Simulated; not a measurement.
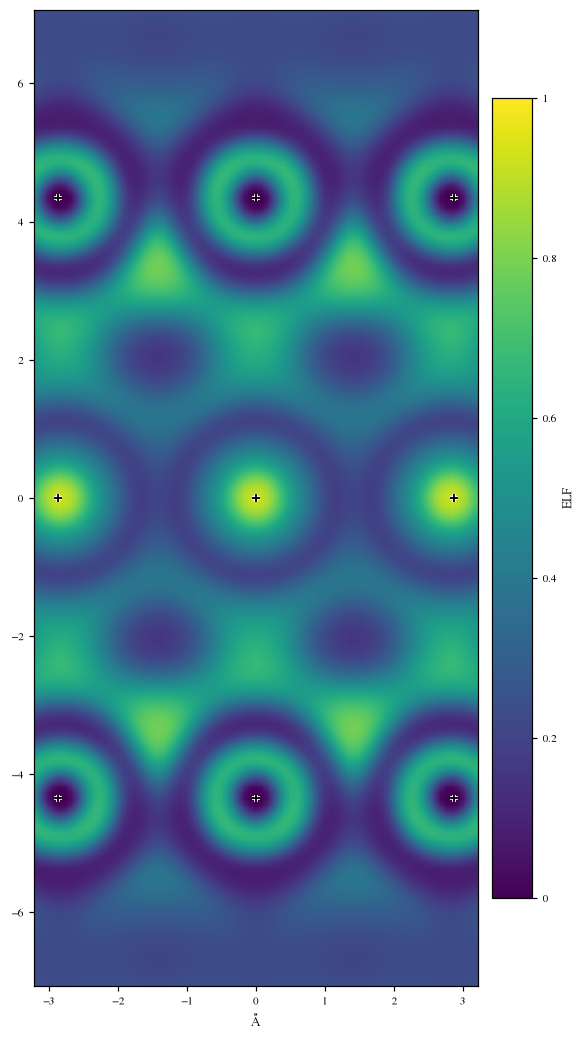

The electron localisation function on a plane through atoms (crosses mark nuclei in the plane).

Computed with Kohn-Sham DFT of a periodic cell, PBE, built-in PAW.

Candidates:
A. TaAl$_{3}$, a = 3.84 Å, b = 3.84 Å, c = 5.06 Å, α = 112.30°, β = 112.30°, γ = 90.00°. Space group P1; changed on purpose from its base cell (atoms moved at random by about 0.05 A); not relaxed (largest force 0.8 eV/Å); computed pressure about 2 GPa in this cell.
B. Ti$_{2}$Cd, a = 2.87 Å, b = 2.87 Å, c = 13.42 Å, α = 90.00°, β = 90.00°, γ = 90.00°. Space group I4/mmm.
C. Ti$_{3}$AlN, a = 4.20 Å, b = 4.20 Å, c = 4.20 Å, α = 90.00°, β = 90.00°, γ = 90.00°. Space group Pm-3m; a cell that goes back to a database of computed crystals (as listed there, or changed since), not necessarily the ambient phase; computed pressure about −7 GPa in this cell.

Which candidate gave the map?

Candidate B: Ti$_{2}$Cd on the (010) plane of the conventional cell, which holds Cd and Ti. Ti–Ti (2.87 Å): the ELF is about 0.25 at the midpoint; no shared electron pair shows on this line. Cd–Cd (2.87 Å): the ELF is about 0.20 at the midpoint (no shared electron pair shows on this line).

Run times: 3 timed runs behind this (PBE single point; inputs of 3 to 5 atoms) took 1.9 to 28 s of wall time each, on 2 threads of Arm Neoverse V1 or Intel Xeon at 2.7 GHz. Launch command: `dft run input.yaml --threads 2 --pin off --max-ram 5120MiB --backend cpu --events-out ev --progress --plain --runs-dir out`. The hosts were shared with other jobs. The program was a development build.
